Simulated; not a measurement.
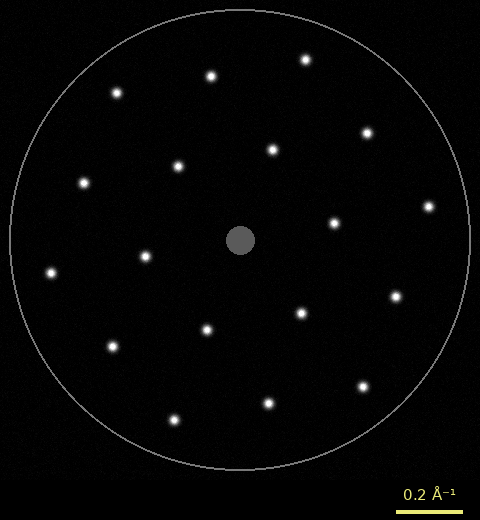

Simulated LEED pattern at 110 eV and normal incidence, from the upper face of a slab model. Spot positions follow from the surface net; brightness is a rough single-scattering estimate from the outer layers, good only for telling present from absent.

> Find the real-space surface cell from the pattern.

The spots form a hexagonal reciprocal net with shortest vectors 0.291 and 0.291 Å⁻¹ at 60.0°. The primitive real-space mesh has edges 3.97 and 3.97 Å at 60.0° (or its supplement) and area 13.7 Å².

The slab has composition Te2Pt (6 atoms a cell, 8.4 Å thick). Structure: the geometry relaxed in a fixed cell with DFT PBE+D3(BJ), scalar-relativistic, plane waves, PAW.

```
Te Pt
1.0
     3.97164    0.00000    0.00000
    -1.98582    3.43954    0.00000
     0.00000    0.00000   24.14672
Te Pt
4 2
Direct
  0.33333 0.66667 0.32578
  0.00000 0.00000 0.41288
  0.00000 0.00000 0.58712
  0.66667 0.33333 0.67422
  0.66667 0.33333 0.47137
  0.33333 0.66667 0.52863
```

> Which atoms form the outermost layer?

The highest atoms of the upper face (within 0.6 Å of the top) are Te; the spot positions alone do not show this.

Run time: the PBE+D3(BJ) relaxation behind this (6 atoms in its input) took 3.1 min of wall time on one thread (processor not recorded). The program was a development build.
